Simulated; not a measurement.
Cell and atoms:

```
CELL_PARAMETERS angstrom
3.52407 0.00000 0.00000
0.00000 3.52407 0.00000
0.00000 0.00000 3.52407
ATOMIC_POSITIONS crystal
Ni 0.00000 0.00000 0.00000
Ni 0.00000 0.50000 0.50000
Ni 0.50000 0.00000 0.50000
Ni 0.50000 0.50000 0.00000
```

Question: Before looking at a picture, describe the arrangement of atoms.

Answer: The element is nickel. It takes space group Fm-3m (No. 225) on a face-centred cubic lattice. This arrangement goes by the name face-centred cubic (Cu type). The cell holds four atoms. The coordination shell of Ni holds twelve Ni in a cuboctahedral arrangement at 2.49 Å. The bonds build a three-dimensional framework.

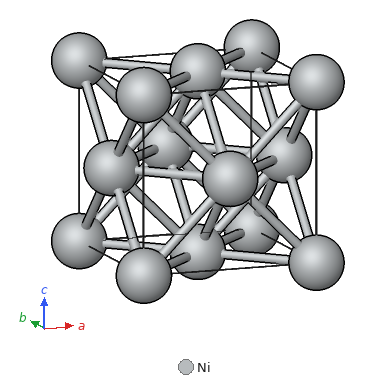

We look at a ball-and-stick model of the crystal slightly off an axis. The parallelepiped is the conventional unit cell. Colours: nickel light grey.

The structure comes from a structure as deposited in the Crystallography Open Database. The cell was then strained or its atoms displaced on purpose. The program was used for an electronic-structure calculation on it.

At this level of theory the cell isn't at rest (stretched, at -18 GPa), so its distances can differ from those at equilibrium, the more so the softer the solid.

Cost: the run behind this took 6.2 s of wall time on one thread of Intel Xeon Platinum 8488C (Sapphire Rapids), with a peak memory of 0.43 GiB. The command was `dft run input.yaml --threads 1 --pin off --max-ram 3072MiB --backend cpu --events-out ev --progress --plain --runs-dir out`. The host was shared, so the time is rough. The program was a development build.
